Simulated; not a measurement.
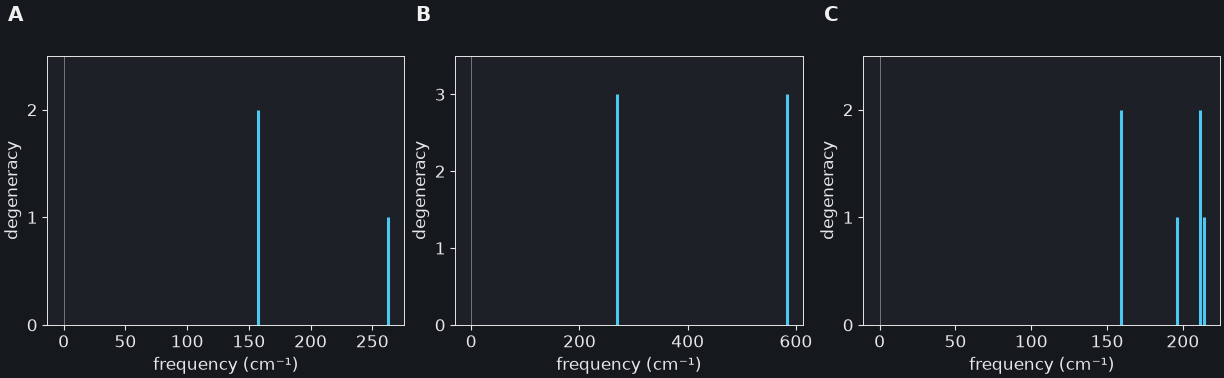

Each panel shows the zone-centre optical phonon frequencies (the three acoustic modes are left out) for one of these solids: PtSe₂, P-3m1 (No. 164), 20.3 Å³/atom; Rh, P6_3/mmc (No. 194), 13.3 Å³/atom; ZrO₂, Fm-3m (No. 225), 10.6 Å³/atom.

Method: harmonic phonon frequencies at the zone centre with atoms at rest in the given cell, without the long-range term of polar modes, the three translations left out, imaginary frequencies are negative; plane waves with PAW datasets, Γ-centred k mesh. Level: PBEsol, no spin polarisation.

Q: Match the panels to the solids.

A: A is Rh (modes from 157.6 to 262.9 cm⁻¹); B is ZrO₂ (modes from 268.8 to 583.2 cm⁻¹); C is PtSe₂ (modes from 159.1 to 214.1 cm⁻¹).

For PtSe₂, limits of the calculation: metal sensitive to the k mesh.

For Rh, limits of the calculation: metal sensitive to the k mesh.

Timing: 3 timed runs behind this (PBEsol phonon) took 9.6 s to 1.8 min of wall time each, on one thread of AMD EPYC 9R45 (Zen 5). The hosts were shared, so the times are rough. The program was a development build.
